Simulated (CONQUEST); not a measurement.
# Single-point calculation at one volume of an equation of state of GaP

System: GaP (P6₃mc, 8 atoms in the cell).
Method: Kohn-Sham DFT of a periodic cell, LDA, PseudoDojo NC LDA, no spin polarisation (CONQUEST 1.3).

The structure derives from a Materials Project entry. It belongs to a series of runs on one base structure; here: volume scaled by 0.94.

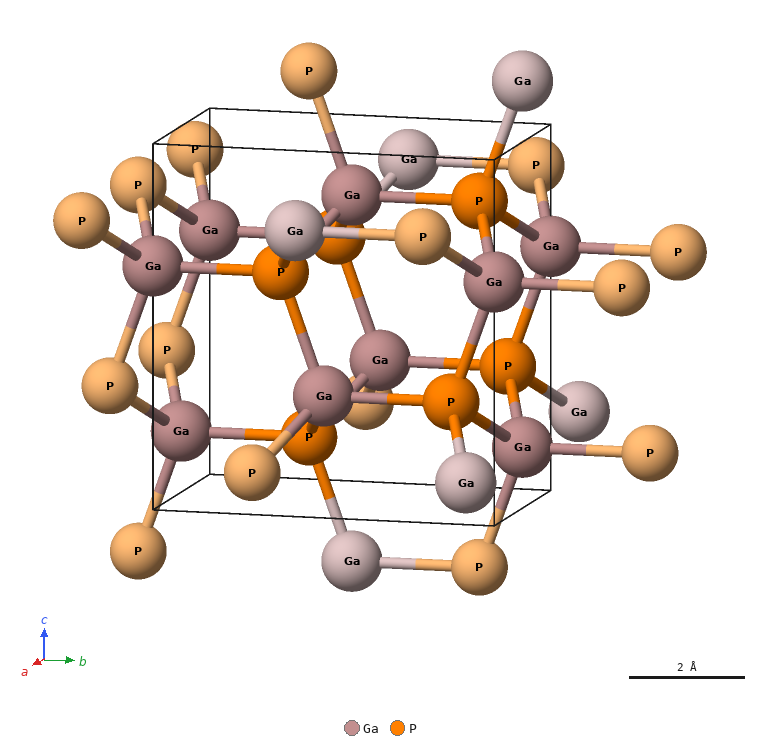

*The structure as given in the input (ball-and-stick view of the cell of the calculation, seen slightly off an axis; neighbours outside the cell are drawn fainter).*

### Summary

| quantity | value |
| --- | --- |
| outcome | converged |
| space group (tolerance 0.01 Å) | P6₃mc (186) |
| electrons treated | 72 |
| free energy | −9070.2219 eV |
| Fermi energy | −4.743 eV |
| gap on the k-point mesh | 1.26 eV |
| pressure | 3.72 GPa |
| largest force (length of the vector) | 0.037 eV/Å |
| hardware | 1 thread of Intel Xeon (Sapphire Rapids), 64 GiB of memory available, shared host |
| wall time | 83 s |
| peak memory | 1.3 GiB |

### Input file
```
IO.Title GaP
IO.Coordinates coords.dat
IO.FractionalAtomicCoords T
IO.Iprint 2
IO.Iprint_init 1
General.NumberOfSpecies 2
General.PseudopotentialType hamann
AtomMove.TypeOfRun static
AtomMove.FullStress T
Grid.PointsAlongX 36
Grid.PointsAlongY 60
Grid.PointsAlongZ 64
DM.SolutionMethod diagon
Diag.MPMesh T
Diag.GammaCentred T
Diag.MPMeshX 7
Diag.MPMeshY 4
Diag.MPMeshZ 4
Diag.kT 0.00183747
minE.SCTolerance 1e-6
SC.MaxIters 100
IO.AtomChargeOutput T
%block ChemicalSpeciesLabel
1 69.720 Ga
2 30.970 P
%endblock
```

Command:
```bash
Conquest
```

### Output
```
Simulation cell dimensions:     7.1116 a0 x    11.7232 a0 x    12.3176 a0

      Atomic coordinates (a0)
         Atom         X         Y         Z  Species
            1    0.0000    0.0006    8.2118        1
            2    3.5558    0.0006    2.0529        1
            3    0.0000    5.8622    4.1059        1
            4    3.5558    5.8622   10.2647        1
            5    0.0000    4.3838    8.2118        2
            6    3.5558    4.3838    2.0529        2
            7    0.0000   10.2454    4.1059        2
            8    3.5558   10.2454   10.2647        2

         Monkhorst-Pack mesh:   7 x   4 x   4 gamma-centred
        This calculation includes non-local pseudopotentials,
         with a maximum core radius of      7.96143864

    Job title: GaP
    Job to be run: static calculation

    Ground state search:
      Support functions represented with PAO basis
      1:1 PAO to SF mapping
      Non-spin-polarised electrons
      Solving for the K matrix using diagonalisation
      Using Fermi-Dirac smearing

    Integration grid size:     36 x   60 x   64

    Integration grid spacing:  0.198 a0 x 0.195 a0 x 0.192 a0

    Number of species:  2
    --------------------------------------------------------
    |   #  mass (au)  Charge (e)  SF Rad (a0)  NSF  Label  |
    --------------------------------------------------------
    |   1     69.720      13.000        8.297   18  Ga     |
    |   2     30.970       5.000        7.112   13  P      |
    --------------------------------------------------------
          SCF tolerance:                 0.00000100
          SCF iterations:               100

    LibXC version:  6. 2. 2
    Using the LDA functional Slater exchange
    Using the LDA functional Perdew & Wang

           radial cut-off to be used is taken to be max PAO cut-off radius for this species:    7.961439

           greatest ang. mom. for making density from PAOs:  2

           radial cut-off to be used is taken to be max PAO cut-off radius for this species:    6.725484

           greatest ang. mom. for making density from PAOs:  2
    Minimum blocs/proc is     2160. Maximum blocs/proc is     2160
    set_atom_dens: In set_atomic_density, electrons :      72.000000000000
 matrix_size & matrix_size_padH =          124         124

    Screened ion int: energy:    -264.501614554039 Ha

    new_SC_potl: Starting.  Tolerance:  0.10000E-05

    PulayMixSC: Starting Pulay mixing, A_up =  0.500 A_dn =  0.500
    PulayMixSC: Spin non-polarised calculation.
          Harris-Foulkes Energy            :      -333.378961777593133 Ha
          (TS=0 as O(N) or entropic contribution is negligible)
          DFT Total Energy                 :      -333.276312049270302 Ha
          Total number of electrons        :        72.000000000000554
    PulayMixSC: Pulay iteration     1 residual:              0.22307E-02
          Harris-Foulkes Energy            :      -333.327279684919290 Ha
          GroundState Energy (E-(1/2)TS)   :      -333.327279698658799 Ha
          Free Energy (E-TS)               :      -333.327279712398308 Ha
          DFT Total Energy                 :      -333.323914723108032 Ha
          Total number of electrons        :        72.000037797859946
    PulayMixSC: Pulay iteration     2 residual:              0.77604E-03
          Harris-Foulkes Energy            :      -333.324846824445160 Ha
          GroundState Energy (E-(1/2)TS)   :      -333.324846838988037 Ha
          Free Energy (E-TS)               :      -333.324846853530971 Ha
          DFT Total Energy                 :      -333.324457871330651 Ha
          Total number of electrons        :        72.000059756944424
    PulayMixSC: Pulay iteration     3 residual:              0.29340E-03
          Harris-Foulkes Energy            :      -333.324509811046141 Ha
          (TS=0 as O(N) or entropic contribution is negligible)
          DFT Total Energy                 :      -333.324505716080239 Ha
          Total number of electrons        :        72.000074535823998
    PulayMixSC: Pulay iteration     4 residual:              0.37237E-04
          Harris-Foulkes Energy            :      -333.324506399111215 Ha
          (TS=0 as O(N) or entropic contribution is negligible)
          DFT Total Energy                 :      -333.324506285408120 Ha
          Total number of electrons        :        72.000075127380271
    PulayMixSC: Pulay iteration     5 residual:              0.35031E-05
          Harris-Foulkes Energy            :      -333.324506310876984 Ha
          (TS=0 as O(N) or entropic contribution is negligible)
          DFT Total Energy                 :      -333.324506309364438 Ha
          Total number of electrons        :        72.000075057553033
    PulayMixSC: Pulay iteration     6 residual:              0.35341E-06
    PulayMixSC: Reached SCF tolerance of  0.35341E-06 after      6 iterations
      | Number of electrons      =        72.000075
      |* band energy as 2Tr[K.H] =       -42.718244789396131 Ha
      |  screened ion-ion energy =      -264.501614554038838 Ha
      |  Ha correction           =         1.738301538204450 Ha
      |  XC correction           =       -27.842949535659987 Ha
      |* Harris-Foulkes energy   =      -333.324506310876984 Ha
      |* DFT total energy        =      -333.324506309364438 Ha
      |  estimated accuracy      =        -0.000000001512547 Ha

    force: Forces on atoms (Ha/a0)
    force:  Atom   X              Y              Z
    force:     1  -0.0000000000   0.0007187280  -0.0000488744
    force:     2   0.0000000000   0.0007187280  -0.0000488744
    force:     3  -0.0000000000   0.0007187280   0.0000488758
    force:     4  -0.0000000000   0.0007187280   0.0000488758
    force:     5  -0.0000000000  -0.0006998801  -0.0000457940
    force:     6   0.0000000000  -0.0006998801  -0.0000457940
    force:     7   0.0000000000  -0.0006998801   0.0000457940
    force:     8  -0.0000000000  -0.0006998801   0.0000457940

    force: Maximum force :        0.00071873(Ha/a0) on atom         3 in y direction
    force: Force Residual:        0.00071095 Ha/a0
    force: Total stress:         -3.58805619     0.00000000     0.00000000 GPa
                             0.00000000    -3.97183508    -0.00000000
                             0.00000000    -0.00000000    -3.59234469
    force: Average pressure:      3.71741198 GPa

    force: Finished force
    get_E_and_F: Change in energy during last step of electronic optimisation:  0.88234E-07

    BIBLIOGRAPHY: Please consider citing the following references in the conquest.bib file

    CONQUEST:         Bowler2002pt, Miyazaki2004, Nakata2020
    Basis:            Bowler2019
    DM:               Bowler:2006xr
    Pseudopotentials: Hamann2013, Bowler2019
    XC references from LibXC:
      P. A. M. Dirac.,  Math. Proc. Cambridge Philos. Soc. 26, 376 (1930)
```

### File coords.dat
```
    7.1115958431     0.0000000000     0.0000000000
    0.0000000000    11.7232050094     0.0000000000
    0.0000000000     0.0000000000    12.3176453228
8
  0.0000000000   0.0000544900   0.6666666670 1 T T T
  0.5000000000   0.0000544900   0.1666666670 1 T T T
  0.0000000000   0.5000544900   0.3333333330 1 T T T
  0.5000000000   0.5000544900   0.8333333330 1 T T T
  0.0000000000   0.3739455100   0.6666666670 2 T T T
  0.5000000000   0.3739455100   0.1666666670 2 T T T
  0.0000000000   0.8739455100   0.3333333330 2 T T T
  0.5000000000   0.8739455100   0.8333333330 2 T T T
```

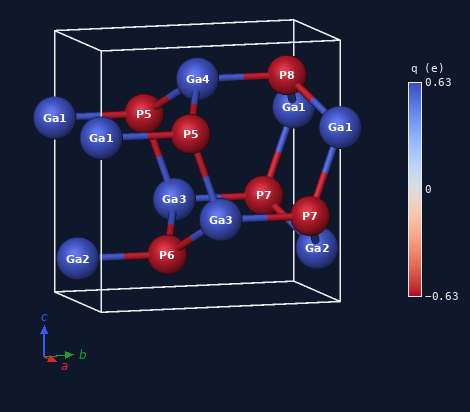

*Mulliken charges, as the colour of each atom (ball-and-stick view of the cell of the calculation, seen slightly off an axis; atoms are numbered from 1 in the order of the input).*

By element: Ga +0.60 and P −0.60 e.
